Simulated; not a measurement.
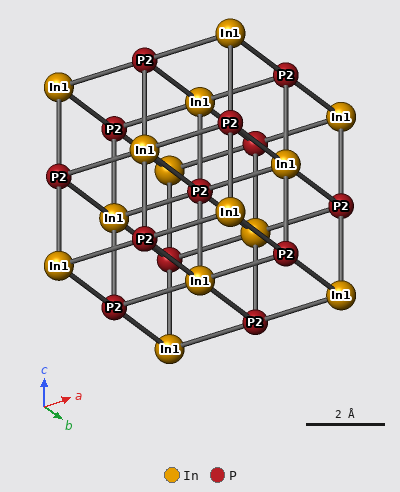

**Figure 1.** The structure as given in the input (ball-and-stick view of the cell 4 times as large as that of the calculation, set on its symmetry axes, seen at an oblique angle; atoms are numbered from 1 in the order of the input). Near neighbours in the crystal (not all of them lie inside the picture): In has 6 P at 2.63 Å; P has 6 In at 2.63 Å.

InP: phonon calculation

The run: phonon calculation of InP (2 atoms in the cell). Method and program: DFT PBEsol, scalar-relativistic, plane waves, PAW, no spin polarisation.

The structure derives from an entry of the Crystallography Open Database. It belongs to a series of runs on one base structure; here: zone-centre phonons at 12 GPa. Figures and captions count atoms from 1; the log counts them from 0 in places.

## The program's output
```
Engine: dft, x86_64-unknown-linux-gnu
Pseudopotentials: kind: paw
Pseudopotential: In, paw, valence charge 13, recommended cutoff 420 eV (normal), In.paw
Pseudopotential: P, paw, valence charge 5, recommended cutoff 420 eV (normal), P.paw
Functional definition: PBEsol
  exchange = pbesol_x
  correlation = pbesol_c
Crystal: 2 atoms, lattice volume = 36.494 Å³
Basis set: ecut = 420 eV, 725 PW (Γ), exchange–correlation on 50×50×50 points (8 copies of the dense FFT grid, shifted against one another)
Bands: 13, of which v1, the nominal top of the filled ones, is band 9 counted from 1 (8 counted from 0)
Symmetry: 48 space group operations
k-points: 244 of 2744 (irreducible under 8 space group operations, time reversal used)
Non-local potential: In, projectors of the file, l = 0: 2, l = 1: 2, l = 2: 2, l = 3: 2
Non-local potential: P, projectors of the file, l = 0: 2, l = 1: 2, l = 2: 2
PAW form: soft (Blöchl's): semilocal exchange-correlation on the pseudo side does not see the compensation charge
PAW frozen core: In, regenerated for the run's functional, and the local potential with it (the file was generated under x = pbe(κ = 0.804, μ = 0.2195149727645171), c = pbe(β = 0.06672455060314922))
PAW frozen core: P, regenerated for the run's functional, and the local potential with it (the file was generated under x = pbe(κ = 0.804, μ = 0.2195149727645171), c = pbe(β = 0.06672455060314922))
PAW one-centre angular grid: In, 590 points (default); XC on 64 Gauss nodes
PAW one-centre angular grid: P, 110 points (default); XC on 64 Gauss nodes
Initial density: superposition of atomic densities (neutral atoms: chi_scale 0, normalization atom), corrected by the library's trained network
Initial wavefunctions: pseudopotential atomic-orbital guess
Functional: x = pbesol(κ = 0.804, μ = 0.12345679012345678), c = pbesol(β = 0.046)
SCF iter   1: F=—  HF=-6265.409117 eV  |F-HF|=—  |Δ(HF+E_count)|=         —  Δρ=6.77e-3  dr2=2.38e-2  ethr=1.77e-3  ⟨swp⟩=5.7  Hψ=20104  notcnv=0
preconditioner: auto → Kerker (q_TF=auto, 2.425 Å⁻¹)  [metal: Δε(μ)=0.007 eV  Ē_g=15.404 eV  σ=0.150 eV  W_gap=0.01  n_scr=14 (ndim 8)  ℏωp=26.1 eV  f_vac=0.000  D(μ)=0.83/eV (n_scr^D=0)]
SCF iter   2: F=—  HF=-6265.401923 eV  |F-HF|=—  |Δ(HF+E_count)|=   7.19e-3  Δρ=4.24e-3  dr2=7.96e-3  ethr=1.32e-4  ⟨swp⟩=1.0  Hψ=5134  notcnv=0
SCF iter   3: F=—  HF=-6265.399481 eV  |F-HF|=—  |Δ(HF+E_count)|=   2.44e-3  Δρ=1.62e-3  dr2=5.66e-4  ethr=4.42e-5  ⟨swp⟩=2.0  Hψ=5407  notcnv=0
SCF iter   4: F=—  HF=-6265.399291 eV  |F-HF|=—  |Δ(HF+E_count)|=   1.90e-4  Δρ=6.88e-4  dr2=1.02e-4  ethr=3.15e-6  ⟨swp⟩=2.0  Hψ=4557  notcnv=0
SCF iter   5: F=—  HF=-6265.399285 eV  |F-HF|=—  |Δ(HF+E_count)|=   5.54e-6  Δρ=2.93e-4  dr2=2.28e-5  ethr=5.67e-7  ⟨swp⟩=2.0  Hψ=5321  notcnv=0
SCF iter   6: F=—  HF=-6265.399278 eV  |F-HF|=—  |Δ(HF+E_count)|=   7.21e-6  Δρ=9.73e-5  dr2=2.80e-6  ethr=1.27e-7  ⟨swp⟩=2.2  Hψ=4911  notcnv=0
SCF iter   7: F=—  HF=-6265.399276 eV  |F-HF|=—  |Δ(HF+E_count)|=   1.61e-6  Δρ=2.42e-5  dr2=1.72e-7  ethr=1.56e-8  ⟨swp⟩=2.0  Hψ=4548  notcnv=0
SCF iter   8: F=—  HF=-6265.399277 eV  |F-HF|=—  |Δ(HF+E_count)|=   6.78e-7  Δρ=2.72e-6  dr2=2.09e-9  ethr=9.57e-10  ⟨swp⟩=2.2  Hψ=5177  notcnv=0
SCF iter   9: F=—  HF=-6265.399277 eV  |F-HF|=—  |Δ(HF+E_count)|=  8.21e-10  Δρ=3.15e-7  dr2=2.92e-11  ethr=1.16e-11  ⟨swp⟩=2.2  Hψ=5332  notcnv=0
SCF iter  10: F=-6265.399277 eV  HF=-6265.399277 eV  |F-HF|=0.00e0  |Δ(HF+E_count)|=  1.87e-10  Δρ=1.50e-8  dr2=5.24e-14  ethr=1.00e-12  ⟨swp⟩=7.9  Hψ=18255  notcnv=0
SCF 1 converged in 10 iterations: F = -6265.399277 eV  dr2 = 5.24e-14
  greatest PAW one-centre occupation: 0.982 electrons in one spin orbital (limit 2), on the In atom at site 0 (counted from 0), in its partial waves of l = 2
```

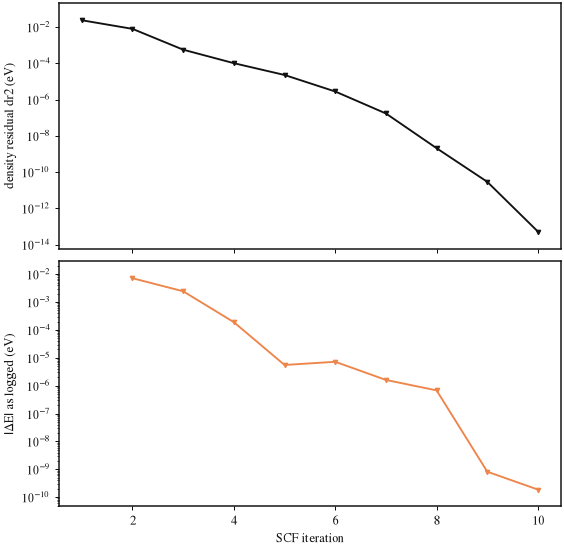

**Figure 2.** Convergence of the self-consistent field: density residual dr2 and size of the energy change against the SCF iteration. The residual falls at every step.

```
DFPT response loops at Γ: preconditioner auto → Kerker (q_TF=auto, 2.425 Å⁻¹) (partly filled bands, converged f_vac=0.000); β = 1.00, the filter's whole step (`scf.mixing.beta` (0.50) is not read by the response loops under this deck's `scf.mixing.preconditioner`; to damp them name `kerker` or `kerker_dos`, under which they read `scf.mixing.beta`, and type it under 1.00, their step now; both keys bind the ground state too); Broyden in place of MSR1
SCF converged after 10 iterations
Free energy (F): -6265.399277 eV
Harris-Foulkes:  -6265.399277 eV  (|F-HF|=0.00e0)
Internal energy: -6265.339009 eV  (E = F + TS)
E sigma→0 (E₀):  -6265.369143 eV
Entropy (-TS):   -0.060268 eV (-30.134 meV/atom)
Fermi energy:    11.458417 eV
--- Per-component energies (eV) ---
  E_band       = 20.843052
  E_kinetic    = 317.567458
  E_local      = -1097.275117  (includes V_loc(G=0)·N_el)
  E_nonlocal   = 403.639231
  E_hartree    = 435.810463
  E_xc         = -276.413609
  E_vxc        = -163.193647  (∫ρ·V_xc dr)
  E_paw        = -4638.982677  (= ΣΔE_a)
  E_vpaw       = -311.515827  (= ΣTr[D̂ρ^β])
  E_aug_tail   = 0.000028  (compensation charges beyond the density's cutoff)
  E_ewald      = -1409.966784
  E_core_change = 0.281999  (= ΣΔE_core)
  E_smearing   = -0.060268  (= −TS)
  E_closure    = 0.000000  (closes the sum)
  Σ components = -6265.399277   (vs F -6265.399277, Δ=0.00e0)
--- Band table (eV; the first three rows and the last of 244) ---
  k-point 0: bands = ["-2.9761", "-2.9761", "-2.9427", "-2.9427", "-2.9427", "-1.8465", "11.0180", "11.0180", "11.0180", "13.2224", "18.4814", "18.4814", "18.4814"]
  k-point 1: bands = ["-2.9801", "-2.9801", "-2.9436", "-2.9374", "-2.9374", "-1.7711", "10.3436", "11.0333", "11.0333", "13.7715", "18.0209", "18.4877", "18.4877"]
  k-point 2: bands = ["-2.9940", "-2.9940", "-2.9471", "-2.9196", "-2.9196", "-1.5451", "9.0946", "11.0814", "11.0814", "14.5411", "17.4738", "18.0418", "18.0418"]
  k-point 243: bands = ["-3.3889", "-2.9821", "-2.9406", "-2.8768", "-2.7528", "2.5026", "6.2011", "6.3759", "7.0246", "13.9032", "16.8885", "17.4398", "18.9479"]
--- Phonons (Γ-DFPT): 2 representative perturbations + reference, on 244 of 2744 k-points (Σ response iterations 6) ---
  k mesh reduced under 8 symmetry operations, with k and −k counted as one. Each operation leaves every solved perturbation unchanged. A smaller set is not used because it would not reduce the number of displacements times k-points to solve
  ASR residual: 1.518e-5 → 0.000e0 eV/Å²; symmetrization residual: 9.796e-6 eV/Å²
  ASR residual per site (eV/Å²): 1.27e-6 1.52e-5
  Γ frequencies (cm⁻¹): 0.00 0.00 0.00 233.80 233.80 233.80
  non-analytic LO–TO correction: not included (Born effective charges unavailable; polar crystals: no LO–TO splitting at Γ)
```

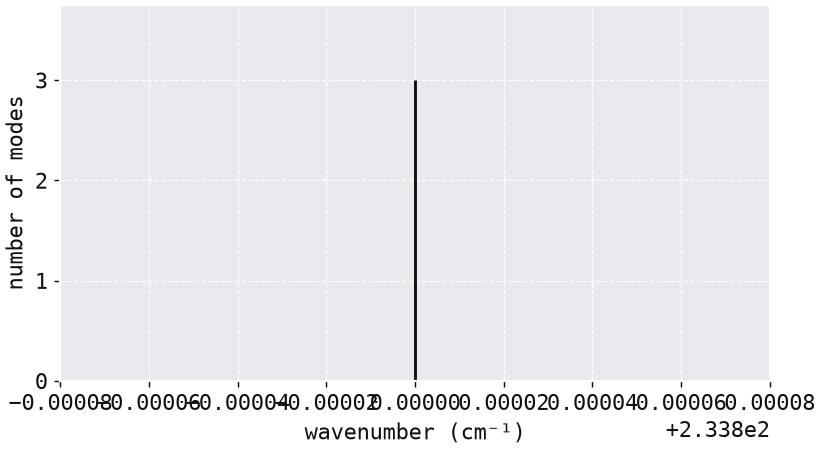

**Figure 3.** Optical phonons at the zone centre (no LO–TO term); neighbouring modes closer than 3 cm⁻¹ are counted in one stick. 3 modes from 234 to 234 cm⁻¹, none imaginary.

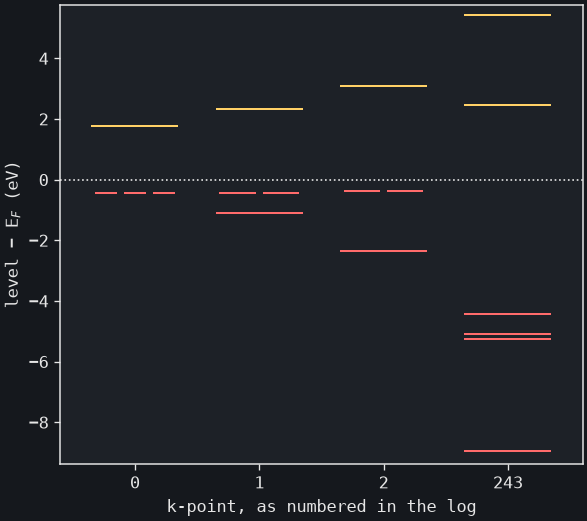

**Figure 4.** Kohn–Sham levels near the Fermi level (dotted) at the few k-points that the log prints; levels within 0.02 eV of each other stand side by side. The system is metallic on the full mesh.

This output came from the following input.

## Input
```yaml
crystal:
  lattice:
    - [0.0, 2.6326657592, 2.6326657592]
    - [2.6326657592, 0.0, 2.6326657592]
    - [2.6326657592, 2.6326657592, 0.0]
  atoms:
    - { symbol: In, position: [0.0, 0.0, 0.0] }
    - { symbol: P, position: [0.5, 0.5, 0.5] }
basis:
  ecutwfc: 420
kpoints:
  mp_grid: { grid: [14, 14, 14] }
hamiltonian:
  xc: pbesol
scf:
  occupations: { method: fermi_dirac, width: 0.15 }
output:
  eigenvalues: true
phonons:
  method: dfpt
  eigenvectors: true
```

Launched with:
```bash
dft run input.yaml --threads 1 --pin off --max-ram 3072MiB --backend cpu --events-out ev --progress --plain --runs-dir out
```

## Results in brief

- outcome: converged
- space group (tolerance 0.01 Å): Fm-3m (225)
- electrons treated: 18
- free energy: −6265.3993 eV
- Fermi energy: 11.458 eV
- gap on the k-point mesh: none (metallic)
- hardware: 1 thread of AMD EPYC (Zen 3), 32 GiB of memory available, shared host
- wall time: 35 s
- peak memory: 0.73 GiB

Results are sensitive to the k-point mesh.
